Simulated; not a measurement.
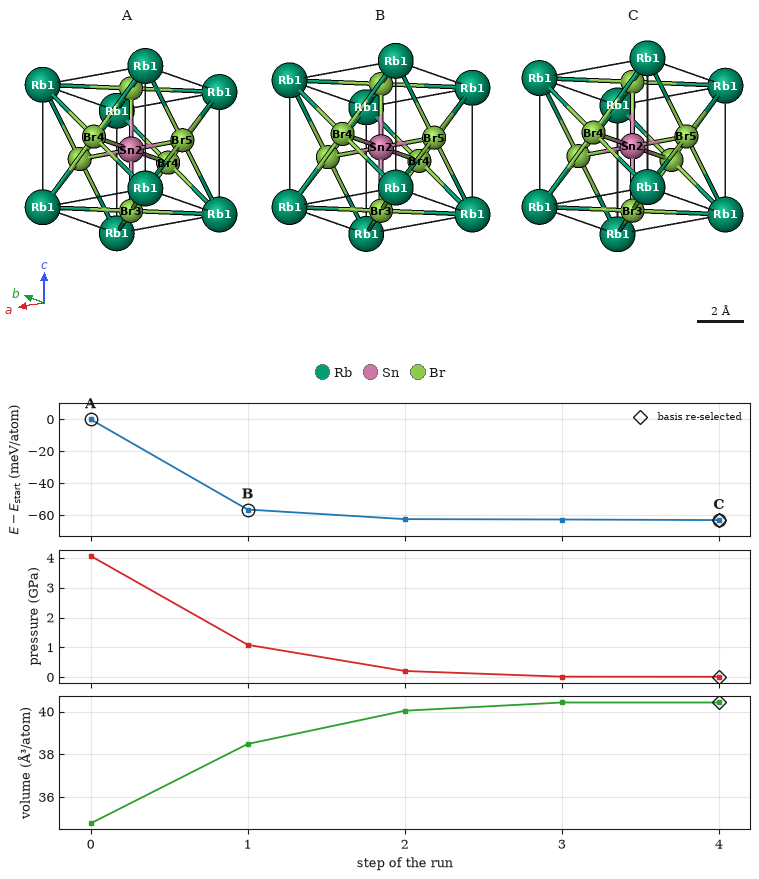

Frames of a relaxation of crystalline RbSnBr₃ (a generated structure, set up in Pm-3m), marked on the history of the run. A ball-and-stick model of the cell of the calculation, seen from a free direction.

Case: Cs → Rb, Ge → Sn on all its sites, cell and atoms relaxed.

The calculation used DFT PBE, scalar-relativistic, plane waves, PAW.

The input:
```yaml
crystal:
  lattice:
    - [5.5811521549, 0.0, 0.0]
    - [0.0, 5.5811521549, 0.0]
    - [0.0, 0.0, 5.5811521549]
  atoms:
    - { symbol: Rb, position: [0.0, 0.0, 0.0] }
    - { symbol: Sn, position: [0.5, 0.5, 0.5] }
    - { symbol: Br, position: [0.5, 0.5, 0.0] }
    - { symbol: Br, position: [0.5, 0.0, 0.5] }
    - { symbol: Br, position: [0.0, 0.5, 0.5] }
basis:
  ecutwfc: 420
kpoints:
  mp_grid: { grid: [6, 6, 6] }
hamiltonian:
  xc: pbe
scf:
  occupations: { method: gaussian, width: 0.1 }
output:
  forces: true
  stress: true
  eigenvalues: true
  write_density: true
  write_potential: true
  elf: true
  volumetric_format: npy
relax:
  adjacent_minimum: "off"
  f_tol: 0.01
  max_steps: 60
  cell: { stress_tol: 0.1 }
```

Command:
```bash
dft run input.yaml --threads 1 --pin off --max-ram 2560MiB --backend cpu --events-out ev --progress --plain --runs-dir out
```

Describe the path.

The atoms keep their places relative to the cell (all moves are under 0.005 Å). The drawn cell changes as follows: a = b = c 5.581 → 5.869 Å (+5.2 %); the volume changes by +16.3 %. Near-neighbour distances that change, for instance: Rb1–Br3 3.946 → 4.150 Å, Sn2–Br3 2.791 → 2.934 Å. The space group stays Pm-3m (No. 221). After 3 accepted moves (4 points after the start) the energy has fallen by 63.0 meV per atom. All forces vanish by symmetry, so only the cell relaxes. The pressure goes from 4.07 to 0.01 GPa. The SCF was repeated once at an unchanged geometry on a basis and grid sized afresh for the cell, which shifted the energy by 0.4 meV per atom at most. Energy changes below include the shifts from bases selected anew. From step 0 to 1: volume +10.7 %, energy −56.4 meV per atom. From step 1 to 4: volume +5.0 %, energy −6.6 meV per atom.

Run time: the PBE cell relaxation behind this (5 atoms in its input) took 60 s of wall time on one thread of Arm Neoverse N1, with a peak memory of 0.44 GiB. The host was shared, and the program was a development build.
